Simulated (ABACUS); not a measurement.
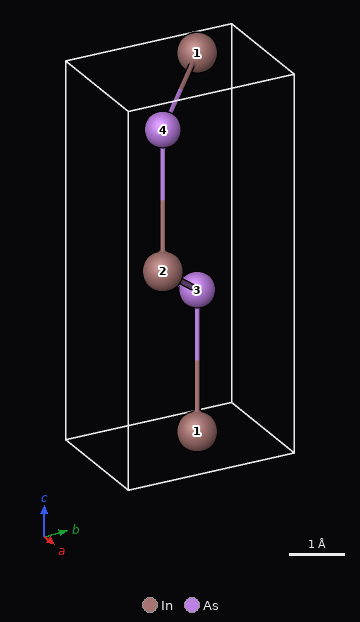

Figure 1. The starting structure (ball-and-stick view of the cell of the calculation, seen slightly off an axis; atoms are numbered from 1 in the order of the input).

## Geometry relaxation of InAs (part 1 of 3)

- system: InAs (P6₃mc, 4 atoms in the cell)
- method: Kohn-Sham DFT of a periodic cell, PBE, PseudoDojo NC SR 0.5 PBE standard, no spin polarisation (ABACUS 3.10.1)

The structure derives from a Materials Project entry.

## Output
```
ABACUS v3.10.1

               Atomic-orbital Based Ab-initio Computation at UStc

 ------------------------------------------------------------------------------------

 READING GENERAL INFORMATION
                           global_out_dir = OUT.InAs/
                           global_in_card = INPUT
                               pseudo_dir = ./
                              orbital_dir =
                                    DSIZE = 4
                                    GSIZE = 1

 READING UNITCELL INFORMATION
                                    ntype = 2
                  lattice constant (Bohr) = 1.88973
              lattice constant (Angstrom) = 1

 READING ATOM TYPE 1
                               atom label = In
                      L=0, number of zeta = 1
                      L=1, number of zeta = 1
                      L=2, number of zeta = 1
             number of atom for this type = 2

 READING ATOM TYPE 2
                               atom label = As
                      L=0, number of zeta = 1
                      L=1, number of zeta = 1
                      L=2, number of zeta = 1
             number of atom for this type = 2

                        TOTAL ATOM NUMBER = 4
DIRECT COORDINATES
    atom                   x                   y                   z     mag                  vx                  vy                  vz
taud_In1            0.3333333333        0.6666666667        0.0006414079  0.0000        0.0000000000        0.0000000000        0.0000000000
taud_In2            0.6666666667        0.3333333333        0.5006414079  0.0000        0.0000000000        0.0000000000        0.0000000000
taud_As1            0.3333333333        0.6666666667        0.3748585921  0.0000        0.0000000000        0.0000000000        0.0000000000
taud_As2            0.6666666667        0.3333333333        0.8748585921  0.0000        0.0000000000        0.0000000000        0.0000000000

                          Volume (Bohr^3) = 801.182
                             Volume (A^3) = 118.723

 Lattice vectors: (Cartesian coordinate: in unit of a_0)
             +4.36879                  +0                  +0
              -2.1844            +3.78349                  +0
                   +0                  +0            +7.18259
 Reciprocal vectors: (Cartesian coordinate: in unit of 2 pi/a_0)
            +0.228896           +0.132153                  -0
                   -0           +0.264306                  -0
                   +0                  -0           +0.139226
 The esolver type has been set to : ksdft_pw

                PAO radial cut off (Bohr) = 10

 Read in pseudopotential file is In.upf
                     pseudopotential type = NC
          exchange-correlation functional = PBE
                 nonlocal core correction = 1
                        valence electrons = 13
                                     lmax = 2
                           number of zeta = 3
                     number of projectors = 6
                           L of projector = 0
                           L of projector = 0
                           L of projector = 1
                           L of projector = 1
                           L of projector = 2
                           L of projector = 2
                PAO radial cut off (Bohr) = 10

 Read in pseudopotential file is As.upf
                     pseudopotential type = NC
          exchange-correlation functional = PBE
                 nonlocal core correction = 1
                        valence electrons = 15
                                     lmax = 2
                           number of zeta = 3
                     number of projectors = 6
                           L of projector = 0
                           L of projector = 0
                           L of projector = 1
                           L of projector = 1
                           L of projector = 2
                           L of projector = 2
     initial pseudo atomic orbital number = 36

 SETUP THE ELECTRONS NUMBER
            electron number of element In = 13
      total electron number of element In = 26
            electron number of element As = 15
      total electron number of element As = 30
            AUTOSET number of electrons:  = 56
                           occupied bands = 28
                                   NBANDS = 34
                                   NLOCAL = 36

%%%%%%%%%%%%%%%%%%%%%%%%%%%%%%%%%%%%%%%%%%%%%%%%%%%%%%%%%%%%%%%%%%%%%%%%%%%%%%%%%%%%%%%%%%%%%%%%%%%%%%%%%%
 Warning: the number of valence electrons in pseudopotential > 3 for In: [Kr] 4d10 5s2 5p1
 Warning: the number of valence electrons in pseudopotential > 5 for As: [Ar] 3d10 4s2 4p3
 Pseudopotentials with additional electrons can yield (more) accurate outcomes, but may be less efficient.
 If you're confident that your chosen pseudopotential is appropriate, you can safely ignore this warning.
%%%%%%%%%%%%%%%%%%%%%%%%%%%%%%%%%%%%%%%%%%%%%%%%%%%%%%%%%%%%%%%%%%%%%%%%%%%%%%%%%%%%%%%%%%%%%%%%%%%%%%%%%%

 SETUP THE PLANE WAVE BASIS
 energy cutoff for charge/potential (unit:Ry) = 336
            fft grid for charge/potential = [ 50, 50, 80 ]
                        fft grid division = [ 1, 1, 1 ]
        big fft grid for charge/potential = [ 50, 50, 80 ]
                                     nbxx = 200000
                                     nrxx = 200000

 SETUP PLANE WAVES FOR CHARGE/POTENTIAL
                    number of plane waves = 83347
                         number of sticks = 1573

 PARALLEL PW FOR CHARGE/POTENTIAL
     PROC   COLUMNS(POT)             PW
        1           1573          83347
 --------------- sum -------------------
        1           1573          83347
                            number of |g| = 3663
                                  max |g| = 30.3909
                                  min |g| = 0

----------- Double Check Mixing Parameters Begin ------------
mixing_type: broyden
mixing_beta: 0.7
mixing_gg0: 1
mixing_gg0_min: 0.1
mixing_ndim: 8
----------- Double Check Mixing Parameters End ------------

 LATTICE VECTORS: (CARTESIAN COORDINATE: IN UNIT OF A0)
             +4.36879                  +0                  +0
              -2.1844            +3.78349                  +0
                   +0                  +0            +7.18259
                       right hand lattice = 1
                                   NORM_A = 4.36879
                                   NORM_B = 4.36879
                                   NORM_C = 7.18259
                           ALPHA (DEGREE) = 90
                           BETA  (DEGREE) = 90
                           GAMMA (DEGREE) = 120

 The lattice vectors have been changed (STRU_SIMPLE.cif)

(for optimal symmetric configuration:)
                             BRAVAIS TYPE = 4
                     BRAVAIS LATTICE NAME = 04. Hexagonal cell
                                    ibrav = 4
                                    IBRAV = 4
                                  BRAVAIS = HEXAGONAL CELL
                       LATTICE CONSTANT A = 4.36879
                                C/A RATIO = 1.64407
Original cell was already a primitive cell.
                        ROTATION MATRICES = 24
              PURE POINT GROUP OPERATIONS = 6
                   SPACE GROUP OPERATIONS = 12
                                       C2 = 0
                                       C3 = 2
                                       C4 = 0
                                       C6 = 0
                                       S1 = 3
                                       S3 = 0
                                       S4 = 0
                                       S6 = 0
                              POINT GROUP = C_3v
                                       C2 = 1
                                       C3 = 2
                                       C4 = 0
                                       C6 = 2
                                       S1 = 6
                                       S3 = 0
                                       S4 = 0
                                       S6 = 0
               POINT GROUP IN SPACE GROUP = C_6v

 SETUP K-POINTS
                                    nspin = 1
                   Input type of k points = Monkhorst-Pack(Gamma)
                                   nkstot = 108
                       right hand lattice = 1
(for reciprocal lattice: )
                             BRAVAIS TYPE = 4
                     BRAVAIS LATTICE NAME = 04. Hexagonal cell
                                    ibrav = 4
                       right hand lattice = 1
(for k-lattice: )
                             BRAVAIS TYPE = 4
                     BRAVAIS LATTICE NAME = 04. Hexagonal cell
                                    ibrav = 4
                       right hand lattice = 1
                        ROTATION MATRICES = 24
                               nkstot_ibz = 14
K-POINTS REDUCTION ACCORDING TO SYMMETRY
     IBZ    DIRECT_X    DIRECT_Y    DIRECT_Z  WEIGHT  ibz2bz
       1  0.00000000  0.00000000  0.00000000  0.0093       0
       2 -0.16666667  0.16666667  0.00000000  0.0556       1
       3 -0.33333333  0.33333333  0.00000000  0.0556       2
       4  0.50000000  0.50000000  0.00000000  0.0278       3
       5 -0.16666667  0.33333333  0.00000000  0.0556       7
       6  0.50000000  0.33333333  0.00000000  0.1111       8
       7  0.33333333  0.33333333  0.00000000  0.0185      14
       8  0.00000000  0.00000000  0.33333333  0.0185      36
       9 -0.16666667  0.16666667  0.33333333  0.1111      37
      10 -0.33333333  0.33333333  0.33333333  0.1111      38
      11  0.50000000  0.50000000  0.33333333  0.0556      39
      12 -0.16666667  0.33333333  0.33333333  0.1111      43
      13  0.50000000  0.33333333  0.33333333  0.2222      44
      14  0.33333333  0.33333333  0.33333333  0.0370      50

                               nkstot now = 14
[... K-POINTS DIRECT COORDINATES: 14 rows ...]

           k-point number in this process = 4
       minimum distributed K point number = 3
[... stars of the k points ...]

[... K-POINTS CARTESIAN COORDINATES: 4 rows ...]

[... K-POINTS DIRECT COORDINATES: 4 rows ...]

 SETUP PLANE WAVES FOR WAVE FUNCTIONS
     energy cutoff for wavefunc (unit:Ry) = 84
              fft grid for wave functions = [ 50, 50, 80 ]
                    number of plane waves = 13201
                         number of sticks = 463

 PARALLEL PW FOR WAVE FUNCTIONS
     PROC   COLUMNS(POT)             PW
        1            463          13201
 --------------- sum -------------------
        1            463          13201

 SETUP NONLOCAL PSEUDOPOTENTIALS IN PLANE WAVE BASIS
 In non-local projectors:
 projector 1 L=0
 projector 2 L=0
 projector 3 L=1
 projector 4 L=1
 projector 5 L=2
 projector 6 L=2
 As non-local projectors:
 projector 1 L=0
 projector 2 L=0
 projector 3 L=1
 projector 4 L=1
 projector 5 L=2
 projector 6 L=2
      TOTAL NUMBER OF NONLOCAL PROJECTORS = 72

 Init Non-Local PseudoPotential table :
 Init Non-Local-Pseudopotential done.

                                     npwx = 10441

 Make real space PAO into reciprocal space.
       max mesh points in Pseudopotential = 1001
     dq(describe PAO in reciprocal space) = 0.01
                                    max q = 1104

 number of pseudo atomic orbitals for In is 3
WARNING: norm of atomic wavefunction # 2 of atomic type In is 0.999992, renormalized
WARNING: norm of atomic wavefunction # 3 of atomic type In is 0.998067, renormalized

 number of pseudo atomic orbitals for As is 3
WARNING: norm of atomic wavefunction # 3 of atomic type As is 0.99996, renormalized

 -------------------------------------------
 SELF-CONSISTENT
 -------------------------------------------
                                 init_chg = atomic

 PW ALGORITHM --------------- ION=   1  ELEC=   1--------------------------------

 Notice: Threshold on eigenvalues was too large.
 hsover_error=0.56 > DRHO=0.138797
 Origin diag ethr = 0.01
 New diag ethr = 0.000247852

 Density error is 0.139469486928
                          Error Threshold = 0.000247851625829
----------------------------------------------------------
     Energy           Rydberg                 eV
----------------------------------------------------------
 E_KohnSham     -690.1121074930      -9389.4569206935
 E_Harris       -687.9148268088      -9359.5613832823
 E_Fermi        0.4895828324         6.6611161641
----------------------------------------------------------

 PW ALGORITHM --------------- ION=   1  ELEC=   2--------------------------------

 Density error is 0.011594052625
                          Error Threshold = 0.000249052655229
----------------------------------------------------------
     Energy           Rydberg                 eV
----------------------------------------------------------
 E_KohnSham     -690.1417720523      -9389.8605277283
 E_Harris       -690.5822417797      -9395.8534258172
 E_Fermi        0.5338026550         7.2627577152
----------------------------------------------------------

 PW ALGORITHM --------------- ION=   1  ELEC=   3--------------------------------

 Density error is 0.00110995146277
                          Error Threshold = 2.07036654017e-05
----------------------------------------------------------
     Energy           Rydberg                 eV
----------------------------------------------------------
 E_KohnSham     -690.1441413999      -9389.8927643569
 E_Harris       -689.9323865610      -9387.0116919683
 E_Fermi        0.5276635068         7.1792303193
----------------------------------------------------------
```
